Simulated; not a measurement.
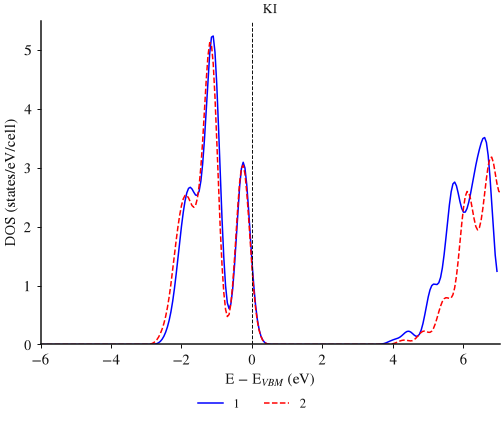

Total densities of states of KI, space group Pm-3m (No. 221), 2 atoms in the cell, by two methods on the same cell. The curves are built from the levels of the k mesh with Gaussians 0.4 eV wide, which also blur the band edges. Each is counted from its own valence-band top.

**Which curve is which? The methods: HSE06, r2SCAN.**

1 is r2SCAN; 2 is HSE06. r2SCAN gives a gap of 4.04 eV and HSE06 gives a gap of 4.31 eV.

Settings. r2SCAN: DFT, r2SCAN, plane waves, PAW, no spin polarisation, 4×4×4 k mesh, 500 eV cutoff. HSE06: DFT, HSE06, plane waves, PAW, no spin polarisation, 4×4×4 k mesh, 420 eV cutoff.

Spin-orbit coupling is left out, which matters for I.

Time and hardware: of two timed runs behind this (inputs of 2 atoms), the shorter took 1.6 s of wall time and the longer 15 s, on 4 threads of Arm Neoverse N1. The hosts were shared with other jobs. The program was a development build.
